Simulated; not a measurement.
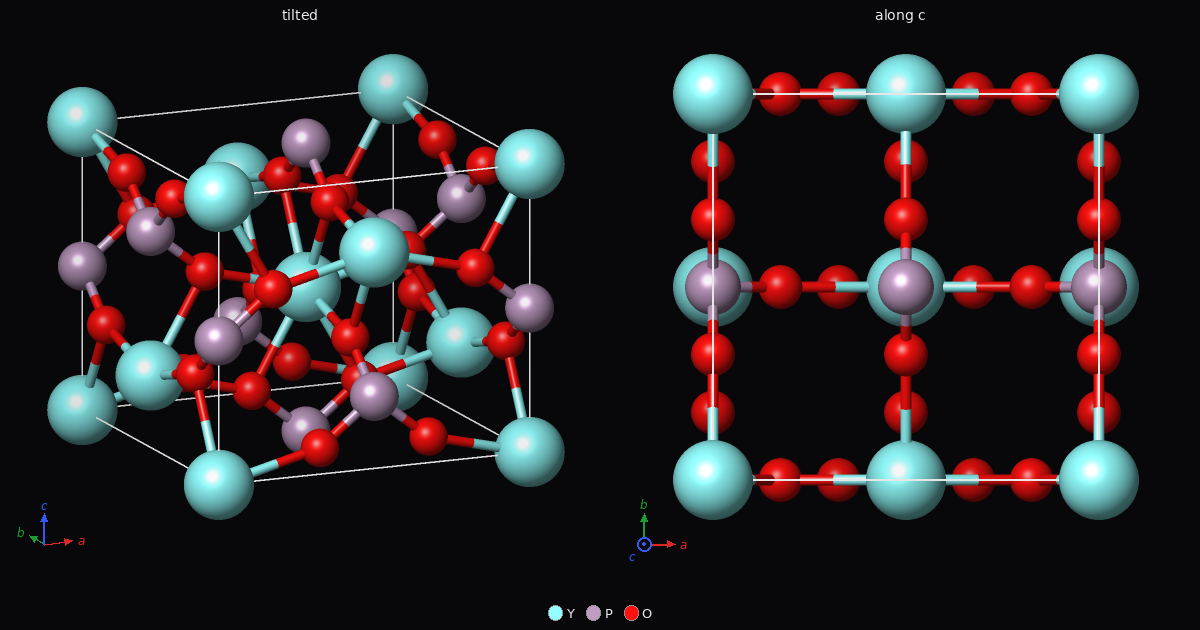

Structure drawing (ball-and-stick), viewed slightly off an axis and along the c axis. The edges of the conventional unit cell are marked.

Summary of the structure:

The material is YPO4. It belongs to space group I4_1/amd (No. 141) and has a body-centred tetragonal lattice. The cell comprises 4 formula units: 4 Y, 4 P, 16 O. The coordination shell of Y holds eight O. The P atoms are each bonded to four O in a distorted tetrahedral arrangement. Every O atom has two Y and one P as neighbours. The bonds build a three-dimensional framework.

The cell started as a structure as deposited in the Crystallography Open Database. Earlier steps of the study may have refined or changed the cell and positions. The program was used for an electronic-structure calculation on it.

Cost: the PBEsol single point behind this (12 atoms in its input) took 1.1 s of wall time on 4 threads of Intel Xeon 6975P-C (Granite Rapids), with a peak memory of 0.59 GiB. The host was shared with other jobs. The program was a development build.
